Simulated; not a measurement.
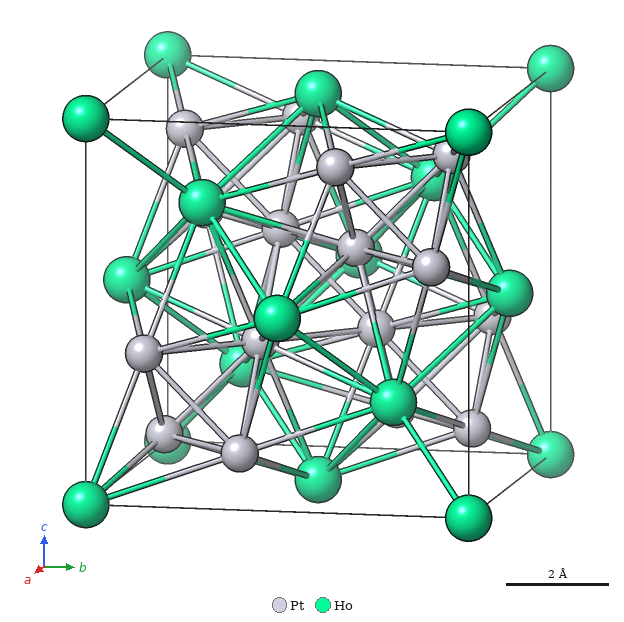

Ball-and-stick representation of a periodic structure, projected slightly off an axis. Atoms at the boundary of the conventional unit cell (the box) are drawn once for each face, edge or corner they touch.

A stick is drawn for Ho–Ho up to 3.65 Å, Ho–Pt up to 3.57 Å, Pt–Pt up to 3.04 Å (cut-off distances).

The composition is HoPt2.

Give the prototype.

Answer. Cubic Laves phase (C15, MgCu₂ type).

What surrounds each Pt atom?

Answer. Six Pt and six Ho (about 2.7 Å to Pt, 3.2 Å to Ho).

Does the bonding give isolated units, chains, sheets or a framework?

Answer. The bonds build a three-dimensional framework.

What is drawn is a structure as deposited in the Crystallography Open Database, scaled to 104.0 % of the listed volume; it hasn't been relaxed. The program was used for an electronic-structure calculation on it.

Run time: the run behind this (6 atoms in its input) took 8.8 min on 2 threads (processor not recorded). The program was a development build.
